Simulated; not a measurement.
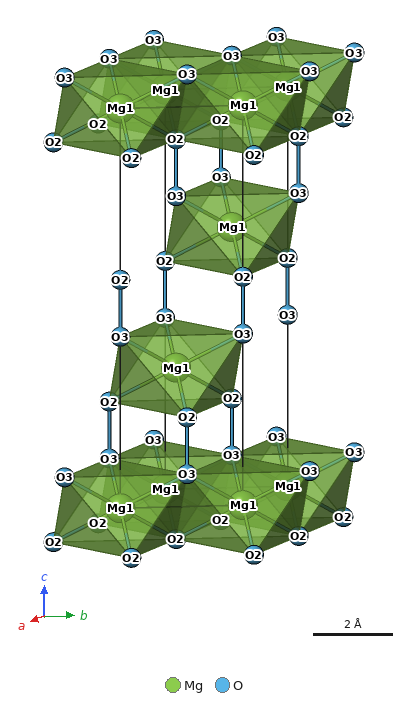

Fig. 1: The structure as given in the input (polyhedral view of the cell 3 times as large as that of the calculation, set on its symmetry axes, seen slightly off an axis; polyhedra are completed across the faces of the cell; atoms are numbered from 1 in the order of the input).

**MgO$_{2}$: one change and its effect**

System: MgO$_{2}$ (R-3m, 3 atoms in the cell).
Method of run A: Kohn-Sham DFT of a periodic cell, LDA, built-in PAW, no spin polarisation.

The structure derives from a Materials Project entry. Text and figures count atoms from 1; the logs count them from 0 in places.

The input, run A:
```yaml
crystal:
  lattice:
    - [1.5720015991, 0.9075955464, 3.42265317]
    - [-1.5720015991, 0.9075955464, 3.42265317]
    - [0.0, -1.8151910928, 3.42265317]
  atoms:
    - { symbol: Mg, position: [0.0, 0.0, 0.0] }
    - { symbol: O, position: [0.571214, 0.571214, 0.571214] }
    - { symbol: O, position: [0.428786, 0.428786, 0.428786] }
hamiltonian:
  xc: lda
  pseudopotentials: { kind: paw }
kpoints:
  mp_grid: { grid: [10, 10, 10] }
scf:
  occupations: { method: fermi_dirac, width: 0.05 }
output:
  forces: true
  stress: true
  eigenvalues: true
```

Launched with:
```bash
dft run input.yaml --threads 2 --pin off --max-ram 5632MiB --backend cpu --events-out ev --progress --plain --runs-dir out
```

Hardware: 2 threads of AMD EPYC (Zen 3), 192 GiB of memory available, shared host.

Output, shortened to warnings, some set-up lines, iterations and results (run A):
```
Basis set: ecut = 420 eV, 563 PW (Γ)
Symmetry: 12 space group operations
k-points: 116 of 1000
Initial density: superposition of atomic densities (neutral atoms: chi_scale 0, normalization atom), corrected by the library's trained network
[...]
SCF iter   1: F=—  HF=-3012.205612 eV  |F-HF|=—  |Δ(HF+E_count)|=         —  Δρ=1.75e-2  dr2=8.43e-2  ethr=1.77e-3  ⟨swp⟩=5.2  Hψ=9337  notcnv=0
SCF iter   2: F=—  HF=-3012.177988 eV  |F-HF|=—  |Δ(HF+E_count)|=   2.76e-2  Δρ=7.48e-3  dr2=7.01e-3  ethr=3.83e-4  ⟨swp⟩=2.1  Hψ=3703  notcnv=0
SCF iter   3: F=—  HF=-3012.175127 eV  |F-HF|=—  |Δ(HF+E_count)|=   2.86e-3  Δρ=1.98e-3  dr2=4.70e-4  ethr=3.19e-5  ⟨swp⟩=2.0  Hψ=2843  notcnv=0
SCF iter   4: F=—  HF=-3012.174926 eV  |F-HF|=—  |Δ(HF+E_count)|=   2.01e-4  Δρ=4.00e-4  dr2=1.58e-5  ethr=2.13e-6  ⟨swp⟩=2.5  Hψ=2786  notcnv=0
SCF iter   5: F=—  HF=-3012.174923 eV  |F-HF|=—  |Δ(HF+E_count)|=   2.62e-6  Δρ=3.07e-5  dr2=8.31e-8  ethr=7.19e-8  ⟨swp⟩=2.3  Hψ=2554  notcnv=0
SCF iter   6: F=-3012.174923 eV  HF=-3012.174923 eV  |F-HF|=6.82e-9  |Δ(HF+E_count)|=   3.89e-8  Δρ=5.10e-6  dr2=7.45e-9  ethr=3.78e-10  ⟨swp⟩=2.9  Hψ=6554  notcnv=0
SCF 1 converged in 6 iterations: F = -3012.174923 eV  dr2 = 7.45e-9
SCF converged after 6 iterations
Free energy (F): -3012.174923 eV
Harris-Foulkes:  -3012.174923 eV  (|F-HF|=6.82e-9)
Internal energy: -3012.174923 eV  (E = F + TS)
E sigma→0 (E₀):  -3012.174923 eV
Fermi energy:    8.186048 eV
--- Per-component energies (eV) ---
  E_band       = -344.467006
  E_kinetic    = 426.311903
  E_local      = -2097.636950  (includes V_loc(G=0)·N_el)
  E_nonlocal   = 196.289019
  E_hartree    = 727.791221
  E_xc         = -174.313413
  E_vxc        = -224.596079  (∫ρ·V_xc dr)
  E_paw        = -564.462470  (= ΣΔE_a)
  E_vpaw       = -100.420655  (= ΣTr[D̂ρ^β])
  E_aug_tail   = 0.005042  (compensation charges beyond the density's cutoff)
  E_ewald      = -1526.503597
  E_core_change = 0.344322  (= ΣΔE_core)
  E_smearing   = -0.000000  (= −TS)
  E_closure    = 0.000000  (closes the sum)
  Σ components = -3012.174923   (vs F -3012.174923, Δ=0.00e0)
--- Forces (eV/Å), atoms counted from 1 ---
  atom   1  Mg     0.00000000     0.00000000    -0.00000000
  atom   2  O      0.00000000     0.00000000    -0.16359574
  atom   3  O      0.00000000    -0.00000000     0.16359574
  max |Σ_I F_I| component: 5.20e-18 eV/Å
--- Stress (GPa, compression-positive) ---
       -2.454301       0.000000       0.000000
        0.000000      -2.454301      -0.000000
        0.000000      -0.000000      -1.969037
  P = ⅓ Tr σ = -2.2925 GPa (-22.925 kbar)
```

Run B used a changed input.

The two runs side by side:

```tsv
quantity	run A	run B
outcome	converged	converged
free energy per atom (eV)	−1004.0583	−1021.2398
gap on the mesh (eV)	2.58	3.35
pressure (GPa)	−2.29	3.27
largest force (eV/Å)	0.164	0.088
SCF iterations	6	6
irreducible k-points	116	116
plane waves at Γ	563	727
wall time (shared host)	1.3 s	2.8 s
```

What was changed in the input?

The change (lines with − go, lines with + come):
```diff
-  xc: lda
+  xc: r2scan
```

The total energies belong to different methods, so their difference says nothing on which is more stable or more accurate. The gap on the mesh goes from 2.58 to 3.35 eV. The pressure goes from −2.29 to 3.27 GPa. The largest force goes from 0.164 to 0.088 eV/Å. The functional changes from LDA to r2SCAN. The number of SCF iterations is the same. The default cutoff goes from 420 to 500 eV with the change. The plane waves at Γ go from 563 to 727.

Output, shortened to warnings, some set-up lines, iterations and results (run B):
```
Basis set: ecut = 500 eV, 727 PW (Γ), exchange–correlation on 120×120×120 points (64 copies of the dense FFT grid, shifted against one another)
Symmetry: 12 space group operations
k-points: 116 of 1000
Initial density: superposition of atomic densities (neutral atoms: chi_scale 0, normalization atom), corrected by the library's trained network
[...]
SCF iter   1: F=—  HF=-3063.638843 eV  |F-HF|=—  |Δ(HF+E_count)|=         —  Δρ=1.09e-2  dr2=1.09e-2  dr2_τ=1.47e-1  ethr=1.77e-3  ⟨swp⟩=5.3  Hψ=9500  notcnv=0
SCF iter   2: F=—  HF=-3063.719024 eV  |F-HF|=—  |Δ(HF+E_count)|=   8.02e-2  Δρ=5.09e-3  dr2=2.58e-3  dr2_τ=2.36e-4  ethr=4.95e-5  ⟨swp⟩=2.1  Hψ=4414  notcnv=0
SCF iter   3: F=—  HF=-3063.719512 eV  |F-HF|=—  |Δ(HF+E_count)|=   4.88e-4  Δρ=1.49e-3  dr2=3.34e-4  dr2_τ=4.44e-5  ethr=1.17e-5  ⟨swp⟩=2.1  Hψ=2797  notcnv=0
SCF iter   4: F=—  HF=-3063.719425 eV  |F-HF|=—  |Δ(HF+E_count)|=   8.70e-5  Δρ=3.17e-4  dr2=1.23e-5  dr2_τ=4.48e-6  ethr=1.52e-6  ⟨swp⟩=2.0  Hψ=2358  notcnv=0
SCF iter   5: F=—  HF=-3063.719429 eV  |F-HF|=—  |Δ(HF+E_count)|=   3.29e-6  Δρ=5.36e-5  dr2=2.16e-7  dr2_τ=5.22e-8  ethr=5.57e-8  ⟨swp⟩=2.0  Hψ=2491  notcnv=0
SCF iter   6: F=-3063.719429 eV  HF=-3063.719429 eV  |F-HF|=3.52e-9  |Δ(HF+E_count)|=   3.78e-7  Δρ=9.73e-6  dr2=9.71e-9  dr2_τ=2.18e-9  ethr=4.55e-10  ⟨swp⟩=5.2  Hψ=7871  …
SCF 1 converged in 6 iterations: F = -3063.719429 eV  dr2 = 9.71e-9
SCF converged after 6 iterations
Free energy (F): -3063.719429 eV
Harris-Foulkes:  -3063.719429 eV  (|F-HF|=3.52e-9)
Internal energy: -3063.719429 eV  (E = F + TS)
E sigma→0 (E₀):  -3063.719429 eV
Fermi energy:    8.476425 eV
--- Per-component energies (eV) ---
  E_band       = -364.761192
  E_kinetic    = 430.244523
  E_local      = -2102.124239  (includes V_loc(G=0)·N_el)
  E_nonlocal   = 191.128126
  E_hartree    = 733.745758
  E_xc         = -174.668640
  E_vxc        = -252.321858  (∫ρ·V_xc dr)
  E_paw        = -615.453298  (= ΣΔE_a)
  E_vpaw       = -115.713012  (= ΣTr[D̂ρ^β])
  E_aug_tail   = 0.002028  (compensation charges beyond the density's cutoff)
  E_vtau       = 16.533622  (kinetic-family band-sum trace: ∫τ·v_τ [+ j·A + Jᵃ·Aᵃ] dr)
  E_ewald      = -1526.503597
  E_core_change = -0.090090  (= ΣΔE_core)
  E_smearing   = -0.000000  (= −TS)
  E_closure    = -0.000000  (closes the sum)
  Σ components = -3063.719429   (vs F -3063.719429, Δ=0.00e0)
--- Forces (eV/Å), atoms counted from 1 ---
  atom   1  Mg    -0.00000000     0.00000000     0.00000000
  atom   2  O     -0.00000000     0.00000000     0.08838487
  atom   3  O      0.00000000    -0.00000000    -0.08838487
  max |Σ_I F_I| component: 2.31e-18 eV/Å
--- Stress (GPa, compression-positive) ---
        1.986311       0.000000       0.000000
        0.000000       1.986311      -0.000000
        0.000000      -0.000000       5.827891
  P = ⅓ Tr σ = 3.2668 GPa (32.668 kbar)
```
